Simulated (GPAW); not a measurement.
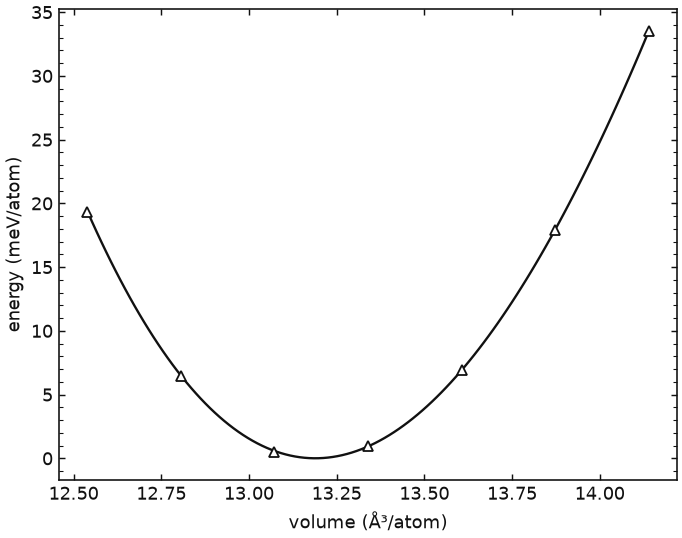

The plot gives the computed energy against volume.

Method: PAW DFT in plane waves, on a grid or in atomic orbitals, collinear spins; energies at scaled volumes of the given cell, shape and fractions fixed, counted from the fit's minimum, third-order Birch-Murnaghan fit (GPAW 26.7.0). Level: PBEsol, collinear spin.

Q: For which of these solids was it computed?
A. MnS, F-43m (No. 216)
B. FeO, R-3m (No. 166)
C. TiNi, Pm-3m (No. 221)

A: C, TiNi: energy from 0.53 meV/atom to 33.55 meV/atom, V0 13.19 Å³/atom, B0 177 GPa. The others give: FeO, energy from 0.06 meV/atom to 54.46 meV/atom, V0 9.692 Å³/atom, B0 211 GPa; MnS, energy from 0.15 meV/atom to 35.45 meV/atom, V0 14.9 Å³/atom, B0 149 GPa.

For FeO, limits of the calculation: the atomic fractions, and in a volume scan the shape, are frozen while scaling, which makes layered, chain and framework solids too stiff.

For TiNi, limits of the calculation: nickel data set pressure off other codes.

Run times: 3 timed runs behind this (PBEsol equation of state; inputs of 2 atoms) took 4.5 to 7.7 min of wall time each, on 1 to 4 threads or MPI ranks of Arm Neoverse V2 or Intel Xeon Platinum 8259CL (Skylake/Cascade Lake). The hosts were shared with other jobs, which can slow a run.
